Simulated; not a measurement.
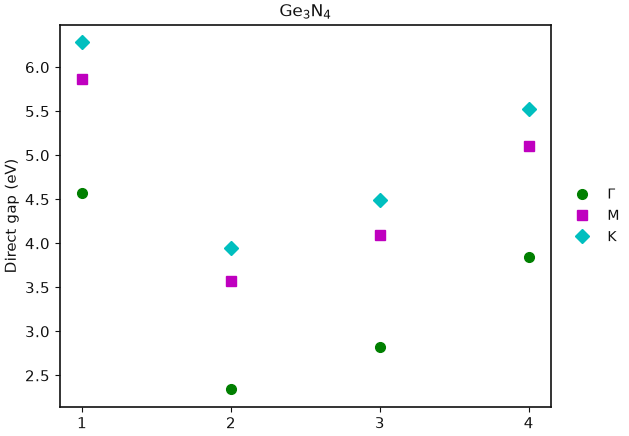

Direct gap at each named k point, by several methods on one cell of Ge₃N₄, space group P31c (No. 159), 28 atoms in the cell, relaxed with r2SCAN; a = 8.215 Å, c = 5.940 Å (hexagonal axes). All runs are without spin-orbit coupling and carry no moments. The cell is at 6 GPa in PBE. The smallest gap is indirect or lies off these points.

Q: Which column is which method? They are PBE0, HSE06, r2SCAN and PBE.

A: 1 is PBE0; 2 is PBE; 3 is r2SCAN; 4 is HSE06.

```
method  program  Γ (eV)  M (eV)  K (eV)
   PBE  unnamed    2.34    3.57    3.95
r2SCAN  unnamed    2.82    4.09    4.49
 HSE06  unnamed    3.84    5.11    5.53
  PBE0  unnamed    4.57    5.86    6.28
```

Q: Does HSE06 open these direct gaps by one amount over PBE?

A: The shifts are +1.50 eV at Γ, +1.54 eV at M and +1.58 eV at K, and at points that aren't plotted +1.66 eV (A), +1.59 eV (H) and +1.59 eV (L): over the named points that both runs hold, a spread of 0.16 eV on a mean of 1.58 eV, so one shift describes them well.

Settings. PBE: built-in PAW set, 6×6×4 k mesh, 420 eV cutoff, Fermi-Dirac smearing of 0.02 eV. r2SCAN: built-in PAW set, 6×6×4 k mesh, 500 eV cutoff, fixed occupations. HSE06: built-in PAW set, 3×3×4 k mesh, 420 eV cutoff, fixed occupations. PBE0: built-in PAW set, 3×3×4 k mesh, 420 eV cutoff, fixed occupations.

The cell comes from a database of computed structures, and whether it is the stable form of this composition wasn't checked. r2SCAN, HSE06 and PBE0: the PAW data sets were made with another functional. LDA, GGA and most meta-GGA functionals understate gaps. Over all k points computed the smallest gap is 2.30 eV in PBE, 2.77 eV in r2SCAN, 3.80 eV in HSE06 and 4.52 eV in PBE0, and such a mesh can miss a smaller one.

Wall-clock times with 28 atoms in the input: r2SCAN single point, 5.9 s; PBE band structure, 8.2 s; HSE06 single point, 2.7 min; PBE0 single point, 3.3 min. They ran on one NVIDIA H100 GPU, with 4 threads of AMD EPYC 7R13 (Zen 3). This isn't a like-for-like benchmark. The hosts were shared with other jobs. The program was a development build.
